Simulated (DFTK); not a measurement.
# Sr (Im-3m) in DFTK: reference runs

Aim: a first look at Sr with PBE, on the cell as given.

All numbers are computed with DFTK 0.8.2; they aren't measurements. Logs are shortened: lines on timing, memory, paths and dates and some standing lists are left out, and cuts for length are marked.

## Step 1: The crystal as given

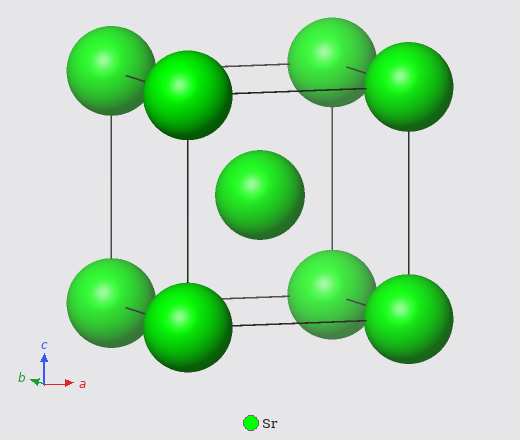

The structure, seen slightly off an axis (strontium green).

This isn't the form of Sr at room conditions, which is fcc.

## Step 2: Single point, PBE

Contents of run.jl:

```julia
using DFTK
using PseudoPotentialData
using Unitful, UnitfulAtomic
using LinearAlgebra, Printf
include("save.jl")
disable_threading()

# lattice vectors are the columns
lattice = austrip(1u"Å") * [        -2.435          2.435          2.435;
                    2.435         -2.435          2.435;
                    2.435          2.435         -2.435]
symbols   = [:Sr]
positions = [[0.0, 0.0, 0.0]]
pseudopotentials = PseudoFamily("dojo.nc.sr.pbe.v0_4_1.standard.upf")
elements = Dict(s => ElementPsp(s, pseudopotentials) for s in unique(symbols))
atoms    = [elements[s] for s in symbols]

build_model(lattice, positions; symmetries=true) =
    model_DFT(lattice, atoms, positions;
              functionals=PBE(),
              temperature=austrip(0.05u"eV"),
              smearing=Smearing.FermiDirac(),
              symmetries)
Ecut  = 40.0  # hartree
kgrid = [8, 8, 8]
tol   = 1e-6
to_GPa = ustrip(uconvert(u"GPa", 1u"hartree/bohr^3"))

model = build_model(lattice, positions)
basis = PlaneWaveBasis(model; Ecut, kgrid)
display(basis)
scfres = self_consistent_field(basis;
                               tol,
                               nbandsalg=AdaptiveBands(model; n_bands_converge=10))
display(scfres.energies)
@printf "Fermi level: %.6f eV\n" ustrip(auconvert(u"eV", something(scfres.εF, NaN)))
forces = compute_forces_cart(scfres)
println("Forces (eV/Å)")
for (s, f) in zip(symbols, forces)
    @printf "%-3s %12.6f %12.6f %12.6f\n" s ustrip.(auconvert.(u"eV/Å", f))...
end
stress = compute_stresses_cart(scfres)
println("Stress (GPa)")
display(round.(stress * to_GPa; digits=4))
println("Levels at the first k-point (eV): ", round.(ustrip.(auconvert.(u"eV", scfres.eigenvalues[1][1:scfres.n_bands_converge])); digits=4))
save_scf!(scfres; forces, stress)
```

Potentials or basis: dojo.nc.sr.pbe.v0_4_1.standard.upf (PBE).

Command:

```console
> julia --threads=1 run.jl  # save.jl only writes the numbers to a file and isn't shown; printed stress counts tension as positive; times include loading and compiling
```

Standard output:

```text
PlaneWaveBasis discretization:

    Ecut                 : 40.0 Ha
    fft_size             : (48, 48, 48), 110592 total points
    kgrid                : MonkhorstPack([8, 8, 8])
    num.   red. kpoints  : 512
    num. irred. kpoints  : 29

    Discretized Model(gga_x_pbe+gga_c_pbe, 3D):
        lattice (in Bohr)    : [-4.60148  , 4.60148   , 4.60148   ]
                               [4.60148   , -4.60148  , 4.60148   ]
                               [4.60148   , 4.60148   , -4.60148  ]
        unit cell volume     : 389.72 Bohr³

        atoms                : Sr
        pseudopot. family    : PseudoFamily("dojo.nc.sr.pbe.v0_4_1.standard.upf")

        num. electrons       : 10
        spin polarization    : none
        temperature          : 0.0018375 Ha
        smearing             : DFTK.Smearing.FermiDirac()

        terms                : Kinetic()
                               AtomicLocal()
                               AtomicNonlocal()
                               Ewald(nothing)
                               PspCorrection()
                               Hartree()
                               Xc(gga_x_pbe, gga_c_pbe)
                               Entropy()
n     Energy            log10(ΔE)   log10(Δρ)   Diag   Δtime
---   ---------------   ---------   ---------   ----   ------
  1   -34.22851754710                   -1.20    4.6    9.63s
  2   -34.23221901484       -2.43       -1.60    1.5    4.97s
  3   -34.23319741977       -3.01       -2.01    2.7    5.70s
  4   -34.23330975593       -3.95       -2.58    2.4    5.46s
  5   -34.23332178940       -4.92       -3.40    2.6    5.77s
  6   -34.23332195930       -6.77       -4.14    3.0    6.27s
  7   -34.23332196040       -8.96       -4.85    2.0    5.01s
  8   -34.23332196047      -10.15       -5.12    2.5    5.54s
  9   -34.23332196048      -10.94       -5.87    1.4    4.47s
 10   -34.23332196048      -11.98       -6.19    2.7    5.64s
Energy breakdown (in Ha):
    Kinetic             9.0682833
    AtomicLocal         -27.7005241
    AtomicNonlocal      5.0442948
    Ewald               -19.7720678
    PspCorrection       0.3295192
    Hartree             7.1025823
    Xc                  -8.3050584
    Entropy             -0.0003513

    total               -34.233321960484
Fermi level: 3.904461 eV
Forces (eV/Å)
Sr      0.000000     0.000000     0.000000
Stress (GPa)
3×3 StaticArraysCore.SMatrix{3, 3, Float64, 9} with indices SOneTo(3)×SOneTo(3):
 0.704  0.0    0.0
 0.0    0.704  0.0
 0.0    0.0    0.704
Levels at the first k-point (eV): [-32.7921, -14.6827, -14.6827, -14.6827, 0.3367, 6.2282, 6.2282, 6.2282, 7.4958, 7.4958]
```

Wall time 2.1 min (1 thread of Intel Xeon Platinum 8259CL at 2.50GHz (Skylake/Cascade Lake), shared host); peak memory 1.7 GiB.

Results:

```yaml
Free_energy: -931.5361 eV
Pressure: -0.7 GPa
Band_gap_on_the_k_mesh: none (metal or under the smearing width)
```

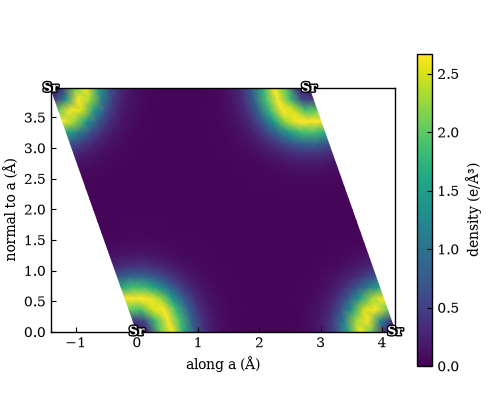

Electron density as the program wrote it (valence pseudo-density) in the ac plane at y = 0.000 (fractional), which holds Sr.

Caveat: the cell was measured hot, at 901 K.
